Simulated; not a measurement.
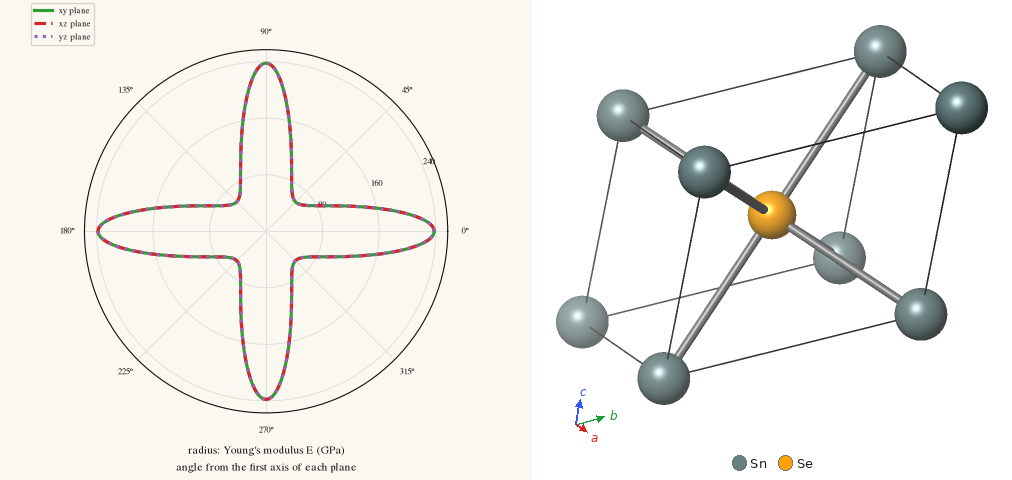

Plotted: Young's modulus as a function of direction in the xy, xz and yz planes for SnSe, space group Fm-3m (No. 225). The cell is drawn beside the plot.

Structure:
```
CELL_PARAMETERS angstrom
0.00000 2.84480 2.84480
2.84480 0.00000 2.84480
2.84480 2.84480 0.00000
ATOMIC_POSITIONS crystal
Sn 0.00000 0.00000 0.00000
Se 0.50000 0.50000 0.50000
```

Method: elastic stress-strain coefficients at zero temperature from small strains of the given cell, Voigt order xx yy zz yz xz xy, Cartesian axes of the cell vectors; plane waves with PAW datasets, Γ-centred k mesh. Level: LDA, no spin polarisation.

- wave cutoff: 420 eV
- k mesh: 8×8×8
- occupations: fixed
- ions: relaxed
- strain amplitude: 0.002

This calculation gives: bulk modulus 93.6 GPa, shear modulus 39.6 GPa, least Young's modulus over all directions 47.0 GPa and largest 238.0 GPa.

Now the cell is expanded by 6.2 % in volume, to 24.45 Å³/atom. How do these quantities change?

The bulk modulus falls from 93.6 to 73.1 GPa (−22 %), the shear modulus falls from 39.6 to 36.6 GPa (−7.6 %), the least Young's modulus over all directions rises from 47.0 to 51.4 GPa (+9.4 %) and the largest falls from 238.0 to 187.5 GPa (−21 %). The shift of the bulk modulus amounts to a pressure derivative K′ = −d ln K/d ln V of 4.10.

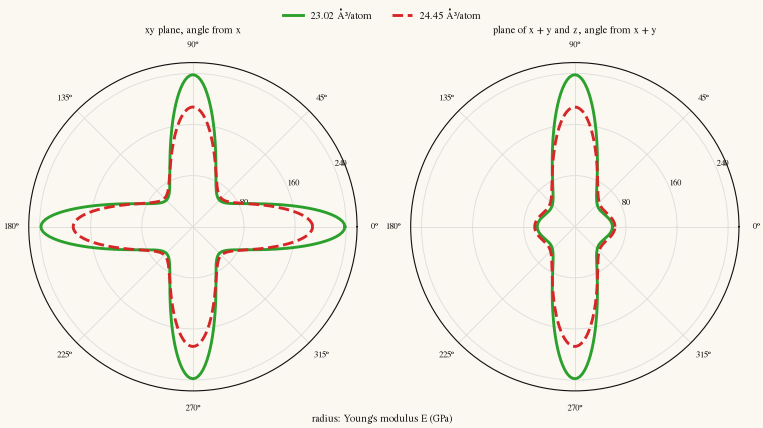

The two results together.

For 23.02 Å³/atom, limits of the calculation: a crossing between the sampled k points may be missed; gap may have closed between mesh points.

Timing: of two timed runs behind this (LDA elastic-constant; inputs of 2 atoms), the shorter took 8 s of wall time and the longer 8.1 s, on one thread of Intel Xeon 6975P-C (Granite Rapids). Launch command: `dft run input.yaml --threads 1 --pin off --max-ram 3072MiB --backend cpu --events-out ev --progress --plain --runs-dir out`. The hosts were shared with other jobs. The program was a development build.
